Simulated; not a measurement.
# Geometry relaxation, with input and output: Ni$_{2}$Si (part 1 of 2)

System: Ni$_{2}$Si (P6₃/mmc, 12 atoms in the cell).
Method: DFT r2SCAN, scalar-relativistic, plane waves, PAW, no spin polarisation.

The structure derives from an entry of the Crystallography Open Database. It belongs to a series of runs on one base structure; here: 0 of 4 Si sites taken by Ru, cell and atoms relaxed.

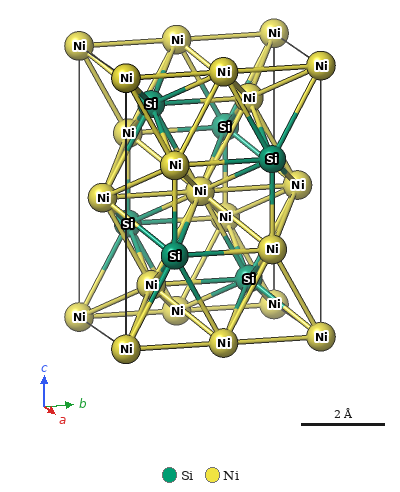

Fig. 1: The starting structure (ball-and-stick view of the cell of the calculation, seen slightly off an axis). An atom can appear more than once, as a periodic image. Near neighbours in the periodic cell (some may lie outside the picture): Si has 11 Ni at 2.23 to 2.55 Å; Ni has 8 Ni at 2.46 to 2.55 Å and 6 Si at 2.55 Å; Ni has 6 Ni at 2.55 Å and 5 Si at 2.23 to 2.46 Å.

Key numbers

| quantity | value |
| --- | --- |
| outcome | converged |
| space group (tolerance 0.01 Å) | P6₃/mmc (194) |
| electrons treated | 160 |
| free energy | −49324.3599 eV |
| Fermi energy | 17.557 eV |
| gap on the k-point mesh | none (metallic) |
| pressure | 0.00 GPa |
| final volume | 127.78 Å³ |
| largest force (length of the vector) at the end | 0.001 eV/Å |
| final cell | a = 3.870 Å, b = 4.927 Å, c = 6.702 Å, α = 90.00°, β = 90.00°, γ = 90.00° |
| hardware | 2 threads of Arm Neoverse V1, 24 GiB of memory available, shared host |
| wall time | 4.4 min (CPU time 8.7 min) |
| peak memory | 1.5 GiB |

Remarks

The run has no spin polarisation, so a magnetic state may lie lower.

The input
```yaml
crystal:
  lattice:
    - [-1.9347727046, 3.3511246255, 0.0]
    - [0.0, 0.0, 4.9268107958]
    - [5.8043181139, 3.3511246255, 0.0]
  atoms:
    - { symbol: Si, position: [0.5, 0.75, 0.1666666667] }
    - { symbol: Si, position: [1.0, 0.75, 0.6666666667] }
    - { symbol: Si, position: [1.0, 0.25, 0.3333333333] }
    - { symbol: Si, position: [0.5, 0.25, 0.8333333333] }
    - { symbol: Ni, position: [0.0, 0.0, 0.0] }
    - { symbol: Ni, position: [0.5, 0.0, 0.5] }
    - { symbol: Ni, position: [0.0, 0.5, 0.0] }
    - { symbol: Ni, position: [0.5, 0.5, 0.5] }
    - { symbol: Ni, position: [0.5, 0.25, 0.1666666667] }
    - { symbol: Ni, position: [1.0, 0.25, 0.6666666667] }
    - { symbol: Ni, position: [1.0, 0.75, 0.3333333333] }
    - { symbol: Ni, position: [0.5, 0.75, 0.8333333333] }
basis:
  ecutwfc: 500
kpoints:
  mp_grid: { grid: [10, 8, 6] }
hamiltonian:
  xc: r2scan
scf:
  occupations: { method: gaussian, width: 0.1 }
output:
  forces: true
  stress: true
  eigenvalues: true
relax:
  adjacent_minimum: "off"
  f_tol: 0.015
  max_steps: 60
  cell: { stress_tol: 0.15 }
```

Run as:
```bash
dft run input.yaml --threads 2 --pin off --max-ram 5120MiB --backend cpu --events-out ev --progress --plain --runs-dir out
```

The program's output
```
Engine: dft, aarch64-unknown-linux-gnu
Pseudopotentials: kind: paw
Pseudopotential: Si, paw, valence charge 4, recommended cutoff 500 eV (meta_gga), Si.paw
Pseudopotential: Ni, paw, valence charge 18, recommended cutoff 500 eV (meta_gga), Ni.paw
Functional definition: r2SCAN
  parameter k0 = 0.174
  parameter k1 = 0.065
  parameter a1 = 4.9479
  exchange = r2scan_x(k0 = k0, k1 = k1, a1 = a1)
  correlation = r2scan_c
Crystal: 12 atoms, lattice volume = 127.775 Å³
Basis set: ecut = 500 eV, 3215 PW (Γ), exchange–correlation on 120×144×200 points (64 copies of the dense FFT grid, shifted against one another)
Bands: 96, of which v1, the nominal top of the filled ones, is band 80 counted from 1 (79 counted from 0)
Symmetry: 16 space group operations
Space group: P63/mmc (ITA 194), of the structure as read, at distance tolerance 5.0e-5 Å
k-points: 120 of 480
Non-local potential: Si, projectors of the file, l = 0: 2, l = 1: 2, l = 2: 2
Non-local potential: Ni, projectors of the file, l = 0: 3, l = 1: 2, l = 2: 3, l = 3: 1
PAW form: soft (Blöchl's): semilocal exchange-correlation on the pseudo side does not see the compensation charge
PAW frozen core: Si, regenerated for the run's functional (the file was generated under x = pbe(κ = 0.804, μ = 0.2195149727645171), c = pbe(β = 0.06672455060314922))
PAW frozen core: Ni, regenerated for the run's functional (the file was generated under x = pbe(κ = 0.804, μ = 0.2195149727645171), c = pbe(β = 0.06672455060314922))
PAW one-centre angular grid: Si, 302 points (default); XC on 160 Gauss nodes
PAW one-centre angular grid: Ni, 590 points (default); XC on 160 Gauss nodes
Initial density: superposition of atomic densities (neutral atoms: chi_scale 0, normalization atom), corrected by the library's trained network
Initial wavefunctions: pseudopotential atomic-orbital guess
Functional: x = r2scan, c = r2scan; τ floored in thin density (d = 2e-4 eV/Å³)
SCF iter   1: F=—  HF=-49323.944362 eV  |F-HF|=—  |Δ(HF+E_count)|=         —  Δρ=3.07e-2  dr2=9.72e-1  dr2_τ=4.23e-1  ethr=1.77e-3  ⟨swp⟩=5.0  Hψ=41911  notcnv=0  defer=56
preconditioner: auto → Kerker (q_TF=auto, 2.833 Å⁻¹)  [metal: Δε(μ)=0.013 eV  Ē_g=7.813 eV  σ=0.100 eV  W_gap=0.07  n_scr=52 (ndim 8)  ℏωp=32.2 eV  f_vac=0.000  D(μ)=5.73/eV (n_scr^D=52)]
SCF iter   2: F=—  HF=-49324.429083 eV  |F-HF|=—  |Δ(HF+E_count)|=   4.85e-1  Δρ=2.32e-2  dr2=4.48e-1  dr2_τ=6.70e-3  ethr=6.07e-4  ⟨swp⟩=3.0  Hψ=21217  notcnv=0  defer=1038
SCF iter   3: F=—  HF=-49324.399057 eV  |F-HF|=—  |Δ(HF+E_count)|=   3.00e-2  Δρ=2.08e-2  dr2=4.26e-1  dr2_τ=1.41e-3  ethr=2.80e-4  ⟨swp⟩=2.7  Hψ=16305  notcnv=0  defer=1038
SCF iter   4: F=—  HF=-49324.370170 eV  |F-HF|=—  |Δ(HF+E_count)|=   2.89e-2  Δρ=8.21e-3  dr2=7.45e-2  dr2_τ=4.12e-4  ethr=2.66e-4  ⟨swp⟩=2.0  Hψ=13305  notcnv=0  defer=1033
SCF iter   5: F=—  HF=-49324.359310 eV  |F-HF|=—  |Δ(HF+E_count)|=   1.09e-2  Δρ=1.67e-3  dr2=3.05e-3  dr2_τ=7.12e-5  ethr=4.66e-5  ⟨swp⟩=1.9  Hψ=15683  notcnv=0  defer=1033
SCF iter   6: F=—  HF=-49324.359917 eV  |F-HF|=—  |Δ(HF+E_count)|=   6.07e-4  Δρ=8.51e-4  dr2=6.01e-4  dr2_τ=8.48e-6  ethr=1.90e-6  ⟨swp⟩=2.0  Hψ=19849  notcnv=0  defer=1025
SCF iter   7: F=—  HF=-49324.359930 eV  |F-HF|=—  |Δ(HF+E_count)|=   1.26e-5  Δρ=5.63e-4  dr2=2.97e-4  dr2_τ=1.83e-6  ethr=3.76e-7  ⟨swp⟩=2.0  Hψ=16518  notcnv=0  defer=1025
SCF iter   8: F=—  HF=-49324.359910 eV  |F-HF|=—  |Δ(HF+E_count)|=   2.01e-5  Δρ=9.39e-5  dr2=7.76e-6  dr2_τ=8.12e-8  ethr=1.85e-7  ⟨swp⟩=2.0  Hψ=14361  notcnv=0  defer=1025
SCF iter   9: F=—  HF=-49324.359854 eV  |F-HF|=—  |Δ(HF+E_count)|=   5.54e-5  Δρ=3.61e-5  dr2=9.77e-7  dr2_τ=7.73e-9  ethr=4.85e-9  ⟨swp⟩=1.8  Hψ=13854  notcnv=0  defer=1025
SCF iter  10: F=—  HF=-49324.359854 eV  |F-HF|=—  |Δ(HF+E_count)|=   4.30e-8  Δρ=1.88e-5  dr2=3.38e-7  dr2_τ=1.57e-9  ethr=6.10e-10  ⟨swp⟩=2.0  Hψ=17961  notcnv=0  defer=1025
SCF iter  11: F=—  HF=-49324.359854 eV  |F-HF|=—  |Δ(HF+E_count)|=   4.72e-9  Δρ=1.59e-5  dr2=2.33e-7  dr2_τ=6.59e-10  ethr=2.11e-10  ⟨swp⟩=2.0  Hψ=13632  notcnv=0  defer=1025
SCF iter  12: F=-49324.359854 eV  HF=-49324.359854 eV  |F-HF|=5.94e-9  |Δ(HF+E_count)|=   3.07e-8  Δρ=2.57e-6  dr2=6.99e-9  dr2_τ=1.02e-10  ethr=6.25e-11  ⟨swp⟩=8.8  Hψ=59701  notcnv=0
SCF 1 converged in 12 iterations: F = -49324.359854 eV  dr2 = 6.99e-9
  greatest PAW one-centre occupation: 1.001 electrons in one spin orbital (limit 2), on the Ni atom at site 5 (counted from 0), in its partial waves of l = 1
relax step   1: F+E_penalty+E_count = -49324.35985417 eV  Δ(F+E_penalty+E_count) = +0.000e0 eV  max|allowed force component| = 8.522e-4 eV/Å  Δτ_max = 0.0000 Å  P = -0.002 GPa  Ω = 127.775 Å³  (12 SCF iters, dr2 threshold 1.00e-7 eV, accepted)
Initial density: handed on by an earlier stage of this run
Initial wavefunctions: pseudopotential atomic-orbital guess (no wavefunctions were taken with the density)
iter 1 solved again at ethr=5.82e-8 eV; its pass at ethr=3.10e-3 eV (dr2=9.32e-5 eV) is discarded
SCF iter   1: F=—  HF=-49324.359887 eV  |F-HF|=—  |Δ(HF+E_count)|=         —  Δρ=2.55e-6  dr2=7.05e-9  dr2_τ=1.92e-10  ethr=5.82e-8  ⟨swp⟩=4.0  Hψ=76409  notcnv=0
eigensolver tolerance schedule: the retry pair's looser diagonalisation over-reported the residual by 13223.56 of it (diagonalisation noise at 0.33 of the residual, at the tolerance the schedule requests for it); recorded, not acted on — ethr = c·dr2/N_el stays at c = 1.0e-1
preconditioner: auto → Kerker (q_TF=auto, 2.833 Å⁻¹)  [metal: Δε(μ)=0.009 eV  Ē_g=7.707 eV  σ=0.100 eV  W_gap=0.05  n_scr=52 (ndim 8)  ℏωp=32.2 eV  f_vac=0.001  D(μ)=6.04/eV (n_scr^D=52)]
SCF iter   2: F=—  HF=-49324.359854 eV  |F-HF|=—  |Δ(HF+E_count)|=   3.29e-5  Δρ=5.13e-6  dr2=2.36e-8  dr2_τ=1.39e-10  ethr=4.40e-12  ⟨swp⟩=3.6  Hψ=31648  notcnv=0
SCF iter   3: F=—  HF=-49324.359854 eV  |F-HF|=—  |Δ(HF+E_count)|=   1.66e-9  Δρ=1.12e-6  dr2=1.55e-9  dr2_τ=2.23e-11  ethr=4.40e-12  ⟨swp⟩=2.0  Hψ=15679  notcnv=0
SCF iter   4: F=-49324.359854 eV  HF=-49324.359854 eV  |F-HF|=6.55e-11  |Δ(HF+E_count)|=  7.28e-11  Δρ=3.07e-7  dr2=1.40e-10  dr2_τ=4.39e-12  ethr=1.00e-12  ⟨swp⟩=5.5  Hψ=45357  notcnv=0
SCF 2 converged in 4 iterations: F = -49324.359854 eV  dr2 = 1.40e-10
  greatest PAW one-centre occupation: 1.001 electrons in one spin orbital (limit 2), on the Ni atom at site 7 (counted from 0), in its partial waves of l = 1
relax step   2: F+E_penalty+E_count = -49324.35985418 eV  Δ(F+E_penalty+E_count) = -5.566e-9 eV  max|allowed force component| = 8.524e-4 eV/Å  Δτ_max = 0.0000 Å  P = -0.001 GPa  Ω = 127.775 Å³  stress off target by 3.93e-2 GPa  SCF on the basis re-selected at this cell (its energy is not comparable with the rows above)  (4 SCF iters)
```

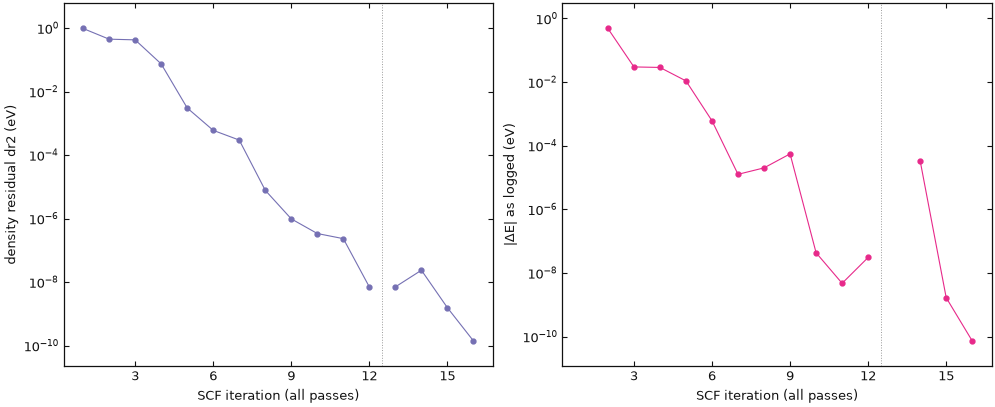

Fig. 2: Convergence of the self-consistent field: density residual dr2 and size of the energy change against the SCF iteration. The dotted lines part the SCF passes of the relaxation: geometry steps, rejected trials and re-solves on a re-selected basis. The passes take 12 and 4 iterations.

```
basis re-selected at this cell: Δ(F+E_penalty+E_count) = -5.566e-9 eV, ΔP = +0.000 GPa vs the last step (what re-selecting the basis moved, of the pressure what is left beyond the Pulay correction that the steps carried, after the strain that the cell walked since its last selection, with what the two solves' SCF thresholds leave and, on support functions, any second-order correction that the steps lacked; it is no measure of the basis error at this ecutwfc). This SCF's stress stands 3.93e-2 GPa from its target on what of the cell is left free (relax.cell.stress_tol is 1.50e-1 GPa) and its largest allowed force component is 8.52e-4 eV/Å (relax.f_tol is 1.50e-2 eV/Å): within both
SCF converged after 4 iterations
Free energy (F): -49324.359854 eV
Harris-Foulkes:  -49324.359854 eV  (|F-HF|=6.55e-11)
Internal energy: -49324.329656 eV  (E = F + TS)
E sigma→0 (E₀):  -49324.344755 eV
Entropy (-TS):   -0.030198 eV (-2.517 meV/atom)
Fermi energy:    17.557216 eV
--- Per-component energies (eV) ---
  E_band       = -2412.256185
  E_kinetic    = 2460.627300
  E_local      = -31654.463093  (includes V_loc(G=0)·N_el)
  E_nonlocal   = 5235.160129
  E_hartree    = 13579.676548
  E_xc         = -849.378030
  E_vxc        = -1157.481027  (∫ρ·V_xc dr)
  E_paw        = -15252.898964  (= ΣΔE_a)
  E_vpaw       = -4535.536601  (= ΣTr[D̂ρ^β])
  E_aug_tail   = 0.001771  (compensation charges beyond the density's cutoff)
  E_vtau       = 80.082814  (kinetic-family band-sum trace: ∫τ·v_τ [+ j·A + Jᵃ·Aᵃ] dr)
  E_ewald      = -22840.349036
  E_core_change = -2.706281  (= ΣΔE_core)
  E_smearing   = -0.030198  (= −TS)
  E_closure    = -0.000000  (closes the sum)
  Σ components = -49324.359854   (vs F -49324.359854, Δ=0.00e0)
--- Forces (eV/Å), atoms counted from 1 ---
  atom   1  Si     0.00085239     0.00049213     0.00000000
  atom   2  Si     0.00085239     0.00049213     0.00000000
  atom   3  Si    -0.00085239    -0.00049213    -0.00000000
  atom   4  Si    -0.00085239    -0.00049213    -0.00000000
  atom   5  Ni    -0.00000000     0.00000000    -0.00000000
  atom   6  Ni    -0.00000000     0.00000000    -0.00000000
  atom   7  Ni     0.00000000    -0.00000000     0.00000000
  atom   8  Ni     0.00000000     0.00000000     0.00000000
  atom   9  Ni     0.00023878     0.00013786     0.00000000
  atom  10  Ni     0.00023878     0.00013786     0.00000000
  atom  11  Ni    -0.00023878    -0.00013786    -0.00000000
  atom  12  Ni    -0.00023878    -0.00013786    -0.00000000
  max |Σ_I F_I| component: 3.47e-18 eV/Å
--- Stress (GPa, compression-positive) ---
       -0.017118       0.008243      -0.000000
        0.008243      -0.026636      -0.000000
       -0.000000      -0.000000       0.039271
  P = ⅓ Tr σ = -0.0015 GPa (-0.015 kbar)
--- Band table (eV; the first three rows and the last of 120) ---
```
